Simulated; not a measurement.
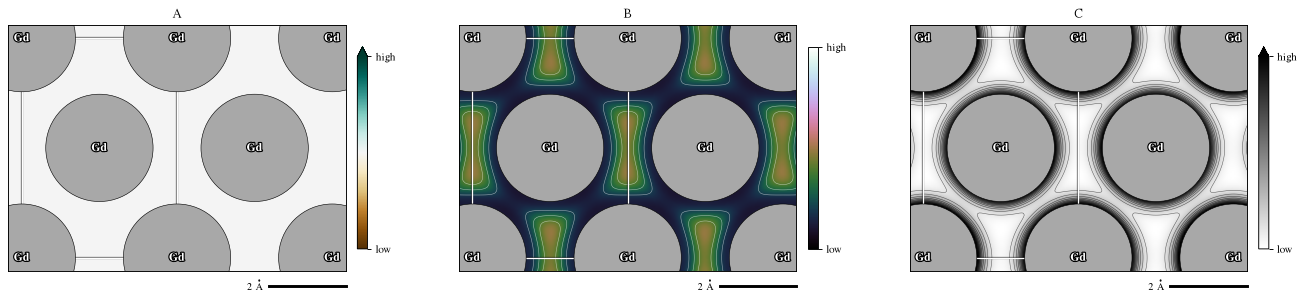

Gd: 3 fields on the (110) plane of the conventional cell, with unlabelled colour scales. Grey discs cover the atomic cores.

Space group Im-3m; computed pressure about −2 GPa in this cell; spin-polarised.

These are results of Kohn-Sham DFT of a periodic cell, PBEsol, built-in PAW, not measurements.

Q: Which field does each panel show? The fields are: electron localisation function, spin density and valence pseudo-density.

A: Panel A: spin density (confined to the magnetic sites and close to zero elsewhere). Panel B: electron localisation function. Panel C: valence pseudo-density. From the grid: Gd–Gd (3.51 Å): ρ is about 0.1 e/Å³ halfway; the ELF is about 0.15 at the midpoint (no shared electron pair shows on this line).

Run time: the PBEsol single point behind this took 2.3 s of wall time on 2 threads of Intel Xeon Platinum 8488C (Sapphire Rapids), with a peak memory of 0.4 GiB. The host was shared, so the time is rough. The program was a development build.
